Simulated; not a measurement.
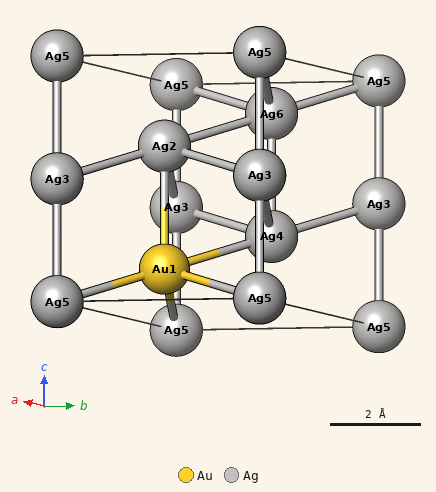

The input geometry of the first run (ball-and-stick view of the cell of the calculation, set on other vectors, seen at an oblique angle; atoms are numbered from 1 in the order of the input). An atom can appear more than once, as a periodic image. Near neighbours in the periodic cell (some may lie outside the picture): Au has 8 Ag at 2.80 Å; Ag has 6 Ag at 2.80 Å and 2 Au at 2.80 Å; Ag has 8 Ag at 2.80 Å; Ag has 5 Ag at 2.80 Å and 3 Au at 2.80 Å.

# From Ag5Au to Ag

System: Ag5Au (P-3m1, 6 atoms in the cell).
Method of the first run: DFT PBEsol, scalar-relativistic, plane waves, PAW, no spin polarisation.
System of the second run: Ag (Im-3m, 6 atoms in the cell).

On the first run: The structure derives from a Materials Project entry. On the second run: The structure derives from a Materials Project entry. It belongs to a series of runs on one base structure; here: 0 of 6 Ag sites taken by Au, cell and atoms relaxed. Text and figures count atoms from 1; the logs count them from 0 in places.

## The input, the first run
```yaml
crystal:
  lattice:
    - [3.2279629421, 0.0, 3.2279629421]
    - [-3.2279629421, -3.2279629421, 0.0]
    - [3.2279629421, -3.2279629421, -3.2279629421]
  atoms:
    - { symbol: Au, position: [0.3333333333, 0.6666666667, 0.8333333333] }
    - { symbol: Ag, position: [0.3333333333, 0.6666666667, 0.3333333333] }
    - { symbol: Ag, position: [0.0, 0.0, 0.5] }
    - { symbol: Ag, position: [0.6666666667, 0.3333333333, 0.6666666667] }
    - { symbol: Ag, position: [0.0, 0.0, 0.0] }
    - { symbol: Ag, position: [0.6666666667, 0.3333333333, 0.1666666667] }
basis:
  ecutwfc: 420
kpoints:
  mp_grid: { grid: [12, 12, 6] }
hamiltonian:
  xc: pbesol
scf:
  occupations: { method: gaussian, width: 0.1 }
output:
  forces: true
  stress: true
  eigenvalues: true
relax:
  adjacent_minimum: "off"
  f_tol: 0.015
  max_steps: 60
  cell: { stress_tol: 0.15 }
```

Launched with:
```bash
dft run input.yaml --threads 1 --pin off --max-ram 2560MiB --backend cpu --events-out ev --progress --plain --runs-dir out
```

Hardware: 1 thread of Intel Xeon @ 2.50GHz (Skylake/Cascade Lake), 32 GiB of memory available, shared host.

## Output, shortened to warnings, some set-up lines, iterations and results (the first run)
```
Basis set: ecut = 420 eV, 2005 PW (Γ), exchange–correlation on 64×64×80 points (8 copies of the dense FFT grid, shifted against one another)
Symmetry: 12 space group operations
k-points: 100 of 864
Initial density: superposition of atomic densities (neutral atoms: chi_scale 0, normalization atom), corrected by the library's trained network
[...]
SCF iter   1: F=—  HF=-50618.289836 eV  |F-HF|=—  |Δ(HF+E_count)|=         —  Δρ=1.03e-2  dr2=9.95e-2  ethr=1.77e-3  ⟨swp⟩=5.0  Hψ=21097  notcnv=0  defer=216
SCF iter   2: F=—  HF=-50618.265023 eV  |F-HF|=—  |Δ(HF+E_count)|=   2.48e-2  Δρ=2.79e-3  dr2=7.13e-3  ethr=8.73e-5  ⟨swp⟩=2.4  Hψ=11819  notcnv=0  defer=263
SCF iter   3: F=—  HF=-50618.263096 eV  |F-HF|=—  |Δ(HF+E_count)|=   1.93e-3  Δρ=1.07e-3  dr2=6.00e-4  ethr=6.25e-6  ⟨swp⟩=2.0  Hψ=8454  notcnv=0  defer=263
SCF iter   4: F=—  HF=-50618.263027 eV  |F-HF|=—  |Δ(HF+E_count)|=   6.89e-5  Δρ=1.78e-4  dr2=1.75e-5  ethr=5.27e-7  ⟨swp⟩=3.0  Hψ=12937  notcnv=0  defer=263
SCF iter   5: F=—  HF=-50618.263008 eV  |F-HF|=—  |Δ(HF+E_count)|=   1.88e-5  Δρ=5.28e-5  dr2=1.62e-6  ethr=1.54e-8  ⟨swp⟩=2.9  Hψ=12391  notcnv=0  defer=263
[... 19 lines ...]
SCF iter   2: F=—  HF=-50618.263392 eV  |F-HF|=—  |Δ(HF+E_count)|=   1.48e-6  Δρ=3.69e-6  dr2=1.78e-8  ethr=3.30e-11  ⟨swp⟩=2.2  Hψ=11695  notcnv=0
SCF iter   3: F=—  HF=-50618.263392 eV  |F-HF|=—  |Δ(HF+E_count)|=   1.72e-9  Δρ=1.25e-6  dr2=5.28e-9  ethr=1.56e-11  ⟨swp⟩=1.0  Hψ=6901  notcnv=0
SCF iter   4: F=-50618.263392 eV  HF=-50618.263392 eV  |F-HF|=1.82e-10  |Δ(HF+E_count)|=   1.22e-9  Δρ=4.91e-7  dr2=2.75e-10  ethr=1.00e-12  ⟨swp⟩=4.6  Hψ=26557  notcnv=0
SCF 4 converged in 4 iterations: F = -50618.263392 eV  dr2 = 2.75e-10
relax step   4: F+E_penalty+E_count = -50618.26339200 eV  Δ(F+E_penalty+E_count) = +3.107e-5 eV  max|allowed force component| = 4.646e-3 eV/Å  Δτ_max = 0.0000 Å  P = -0.001 …
basis re-selected at this cell: Δ(F+E_penalty+E_count) = +3.107e-5 eV, ΔP = +0.000 GPa vs the last step (what re-selecting the basis moved, of the pressure what is left beyond the Pulay correction that the steps carried, after the strain that the cell walked since its last selection, with what the …
SCF converged after 4 iterations
Free energy (F): -50618.263392 eV
Harris-Foulkes:  -50618.263392 eV  (|F-HF|=1.82e-10)
Internal energy: -50618.248365 eV  (E = F + TS)
E sigma→0 (E₀):  -50618.255879 eV
Entropy (-TS):   -0.015027 eV (-2.504 meV/atom)
Fermi energy:    18.059312 eV
--- Per-component energies (eV) ---
  E_band       = -1358.928287
  E_kinetic    = 3242.126973
  E_local      = -12533.770332  (includes V_loc(G=0)·N_el)
  E_nonlocal   = 489.753495
  E_hartree    = 5654.724156
  E_xc         = -1145.735385
  E_vxc        = -1447.441109  (∫ρ·V_xc dr)
  E_paw        = -28738.112242  (= ΣΔE_a)
  E_vpaw       = -2419.048354  (= ΣTr[D̂ρ^β])
  E_aug_tail   = 0.002766  (compensation charges beyond the density's cutoff)
  E_ewald      = -17589.160970
  E_core_change = 1.923174  (= ΣΔE_core)
  E_smearing   = -0.015027  (= −TS)
  E_closure    = 0.000000  (closes the sum)
  Σ components = -50618.263392   (vs F -50618.263392, Δ=0.00e0)
--- Forces (eV/Å), atoms counted from 1 ---
  atom   1  Au     0.00000000     0.00000000     0.00000000
  atom   2  Ag     0.00000000     0.00000000    -0.00000000
  atom   3  Ag     0.00360705    -0.00360705    -0.00360705
  atom   4  Ag     0.00464581    -0.00464581    -0.00464581
  atom   5  Ag    -0.00464581     0.00464581     0.00464581
  atom   6  Ag    -0.00360705     0.00360705     0.00360705
  max |Σ_I F_I| component: 5.20e-18 eV/Å
--- Stress (GPa, compression-positive) ---
       -0.001490       0.021806       0.021806
        0.021806      -0.001490      -0.021806
        0.021806      -0.021806      -0.001490
  P = ⅓ Tr σ = -0.0015 GPa (-0.015 kbar)
--- Relaxed structure (3 steps of the walk, 3 accepted, 1 SCFs on fresh bases) ---
  F+E_penalty+E_count = -50618.26339200 eV   max|allowed force component| = 4.646e-3 eV/Å   (the final SCF, on the basis selected at the relaxed cell)
  cell:  # Å, volume = 100.7749 Å³
    - [3.2302462141739596, 0.0, 3.2302462141739596]
    - [-3.2302462141739596, -3.2302462141739596, 1.3010426069826053e-18]
[...]
```

For the second run the input was changed thus:
```diff
-    - [3.2279629421, 0.0, 3.2279629421]
-    - [-3.2279629421, -3.2279629421, 0.0]
-    - [3.2279629421, -3.2279629421, -3.2279629421]
+    - [3.2251146552, 0.0, 3.2251146552]
+    - [-3.2251146552, -3.2251146552, 0.0]
+    - [3.2251146552, -3.2251146552, -3.2251146552]
-    - { symbol: Au, position: [0.3333333333, 0.6666666667, 0.8333333333] }
+    - { symbol: Ag, position: [0.3333333333, 0.6666666667, 0.8333333333] }
```

What does this change do to the results?

The total energies belong to different systems, so their difference says nothing on which is more stable or more accurate. The volume per atom goes from 16.80 to 16.77 Å³. The SCF takes 9 iterations over all geometry steps against 21. On the same kind of shared host the second run took about 0.47 times as long.

## Output, shortened to warnings, some set-up lines, iterations and results (the second run)
```
Basis set: ecut = 420 eV, 2005 PW (Γ), exchange–correlation on 64×64×80 points (8 copies of the dense FFT grid, shifted against one another)
Symmetry: 72 space group operations
k-points: 100 of 864
Initial density: superposition of atomic densities (neutral atoms: chi_scale 0, normalization atom), corrected by the library's trained network
[...]
SCF iter   1: F=—  HF=-45133.262978 eV  |F-HF|=—  |Δ(HF+E_count)|=         —  Δρ=1.07e-2  dr2=1.06e-1  ethr=1.77e-3  ⟨swp⟩=5.0  Hψ=20917  notcnv=0  defer=194
SCF iter   2: F=—  HF=-45133.235462 eV  |F-HF|=—  |Δ(HF+E_count)|=   2.75e-2  Δρ=2.77e-3  dr2=7.06e-3  ethr=9.32e-5  ⟨swp⟩=2.2  Hψ=10892  notcnv=0  defer=245
SCF iter   3: F=—  HF=-45133.233582 eV  |F-HF|=—  |Δ(HF+E_count)|=   1.88e-3  Δρ=1.08e-3  dr2=5.72e-4  ethr=6.19e-6  ⟨swp⟩=2.0  Hψ=8598  notcnv=0  defer=245
SCF iter   4: F=—  HF=-45133.233512 eV  |F-HF|=—  |Δ(HF+E_count)|=   7.02e-5  Δρ=1.33e-4  dr2=7.87e-6  ethr=5.02e-7  ⟨swp⟩=2.9  Hψ=13173  notcnv=0  defer=245
SCF iter   5: F=—  HF=-45133.233476 eV  |F-HF|=—  |Δ(HF+E_count)|=   3.65e-5  Δρ=2.41e-5  dr2=5.18e-7  ethr=6.90e-9  ⟨swp⟩=2.8  Hψ=12484  notcnv=0  defer=245
SCF iter   6: F=-45133.233476 eV  HF=-45133.233476 eV  |F-HF|=6.62e-10  |Δ(HF+E_count)|=   3.22e-8  Δρ=3.25e-6  dr2=5.23e-9  ethr=8.77e-11  ⟨swp⟩=8.8  Hψ=30031  notcnv=0
SCF 1 converged in 6 iterations: F = -45133.233476 eV  dr2 = 5.23e-9
relax step   1: F+E_penalty+E_count = -45133.23347564 eV  Δ(F+E_penalty+E_count) = +0.000e0 eV  max|allowed force component| = 4.164e-26 eV/Å  Δτ_max = 0.0000 Å  P = +0.012 …
SCF iter   1: F=—  HF=-45133.233476 eV  |F-HF|=—  |Δ(HF+E_count)|=         —  Δρ=3.17e-6  dr2=4.89e-9  ethr=2.13e-9  ⟨swp⟩=4.0  Hψ=42502  notcnv=0
SCF iter   2: F=—  HF=-45133.233476 eV  |F-HF|=—  |Δ(HF+E_count)|=   3.71e-7  Δρ=1.98e-6  dr2=2.02e-9  ethr=4.29e-12  ⟨swp⟩=2.0  Hψ=11059  notcnv=0
SCF iter   3: F=-45133.233476 eV  HF=-45133.233476 eV  |F-HF|=5.09e-11  |Δ(HF+E_count)|=  7.13e-10  Δρ=4.14e-7  dr2=1.02e-10  ethr=1.00e-12  ⟨swp⟩=3.6  Hψ=24258  notcnv=0
SCF 2 converged in 3 iterations: F = -45133.233476 eV  dr2 = 1.02e-10
relax step   2: F+E_penalty+E_count = -45133.23347564 eV  Δ(F+E_penalty+E_count) = -6.476e-10 eV  max|allowed force component| = 5.307e-26 eV/Å  Δτ_max = 0.0000 Å  P = +0.012 …
basis re-selected at this cell: Δ(F+E_penalty+E_count) = -6.476e-10 eV, ΔP = +0.000 GPa vs the last step (what re-selecting the basis moved, of the pressure what is left beyond the Pulay correction that the steps carried, after the strain that the cell walked since its last selection, with what the …
SCF converged after 3 iterations
Free energy (F): -45133.233476 eV
Harris-Foulkes:  -45133.233476 eV  (|F-HF|=5.09e-11)
Internal energy: -45133.214554 eV  (E = F + TS)
E sigma→0 (E₀):  -45133.224015 eV
Entropy (-TS):   -0.018921 eV (-3.154 meV/atom)
Fermi energy:    17.550873 eV
--- Per-component energies (eV) ---
  E_band       = -1382.492580
  E_kinetic    = 3164.832581
  E_local      = -13007.244007  (includes V_loc(G=0)·N_el)
  E_nonlocal   = 494.846380
  E_hartree    = 5919.346559
  E_xc         = -1102.773800
  E_vxc        = -1407.121662  (∫ρ·V_xc dr)
  E_paw        = -23006.901919  (= ΣΔE_a)
  E_vpaw       = -2466.499431  (= ΣTr[D̂ρ^β])
  E_aug_tail   = 0.001699  (compensation charges beyond the density's cutoff)
  E_ewald      = -17597.258481
  E_core_change = 1.936434  (= ΣΔE_core)
  E_smearing   = -0.018921  (= −TS)
  E_closure    = 0.000000  (closes the sum)
  Σ components = -45133.233476   (vs F -45133.233476, Δ=0.00e0)
--- Forces (eV/Å), atoms counted from 1 ---
  atom   1  Ag     0.00000000    -0.00000000     0.00000000
  atom   2  Ag     0.00000000    -0.00000000     0.00000000
  atom   3  Ag     0.00000000     0.00000000     0.00000000
  atom   4  Ag    -0.00000000    -0.00000000    -0.00000000
  atom   5  Ag     0.00000000     0.00000000     0.00000000
  atom   6  Ag    -0.00000000    -0.00000000    -0.00000000
  max |Σ_I F_I| component: 1.01e-25 eV/Å
--- Stress (GPa, compression-positive) ---
        0.012092      -0.012148      -0.012148
       -0.012148       0.012092       0.012148
       -0.012148       0.012148       0.012092
  P = ⅓ Tr σ = 0.0121 GPa (0.121 kbar)
--- Relaxed structure (1 steps of the walk, 1 accepted, 1 SCFs on fresh bases) ---
  F+E_penalty+E_count = -45133.23347564 eV   max|allowed force component| = 5.307e-26 eV/Å   (the final SCF, on the basis selected at the relaxed cell)
  cell:  # Å, volume = 100.6368 Å³
    - [3.2251146552, 0.0, 3.2251146552]
    - [-3.2251146552, -3.2251146552, 0.0]
    - [3.2251146552, -3.2251146552, -3.2251146552]
  atoms:
[...]
```

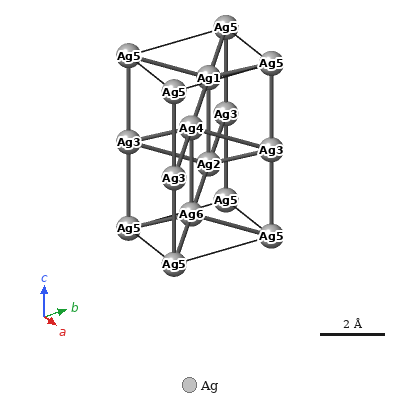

The input structure of the second run (ball-and-stick view of the cell of the calculation, seen slightly off an axis; atoms are numbered from 1 in the order of the input). An atom can appear more than once, as a periodic image.

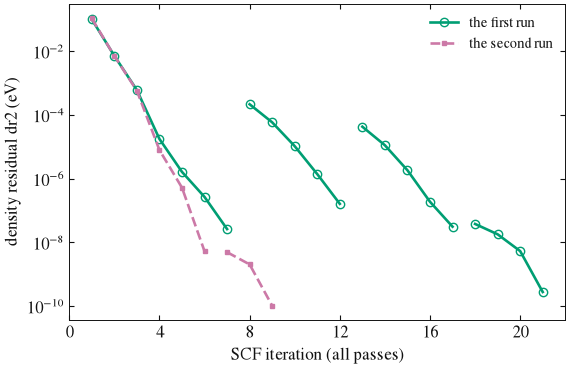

Convergence of the two runs: density residual dr2 against the SCF iteration. A break in a curve parts two SCF passes. The first run takes 21 iterations in all, and the second run takes 9.

## The two runs side by side

```csv
quantity,the first run,the second run
outcome,converged,converged
free energy per atom (eV),−8436.3772,−7522.2056
"energy per atom, smearing taken to zero (eV)",−8436.3760,−7522.2040
gap on the mesh (eV),0.00,0.00
pressure (GPa),0.00,0.01
volume per atom (Å³),16.80,16.77
largest force (eV/Å),0.008,0.000
SCF iterations,21,9
irreducible k-points,100,100
wall time (shared host),2.2 min,61 s
```

For the first run: Spin–orbit coupling is left out, which matters for Au.
